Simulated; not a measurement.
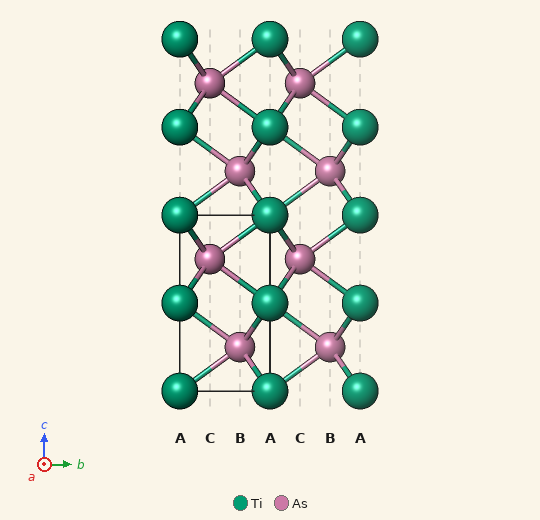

Projection along an edge of the hexagonal mesh, stacking direction c upwards. The dashed lines mark the three columns A (0, 0), B (1/3, 2/3) and C (2/3, 1/3). The sequence starts with the first layer at or above the cell's origin.

TiAs (space group P6_3/mmc, No. 194). Coordinates: the end point of a relaxation with DFT PBE+D3(BJ), scalar-relativistic, plane waves, PAW.

Question: Give the sequence of layers in one repeat, with element and column.

Answer: Ti(A) – As(B) – Ti(A) – As(C) (four layers in 6.08 Å).

Question: How are the As layers alone stacked?

Answer: As layers alone: BC, the hexagonal close-packed type.

Question: Which positions between or in the As layers do the other atoms fill?

Answer: Ti: two octahedral sites in each hexagonal cell.

Heights of the layers:

| layer | atoms (column) | height (Å) | to next (Å) |
| --- | --- | --- | --- |
| 1 | Ti(A) | 0.00 | 1.52 |
| 2 | As(B) | 1.52 | 1.52 |
| 3 | Ti(A) | 3.04 | 1.52 |
| 4 | As(C) | 4.56 | 1.52 |

Cost: a run of the PBE+D3(BJ) cell relaxation behind this (4 atoms in its input) took 90 s of wall time on one thread of Arm Neoverse V1. The command was `dft run input.yaml --threads 1 --pin off --max-ram 2560MiB --backend cpu --events-out ev --progress --plain --runs-dir out`. The host was shared with other jobs. The program was a development build.
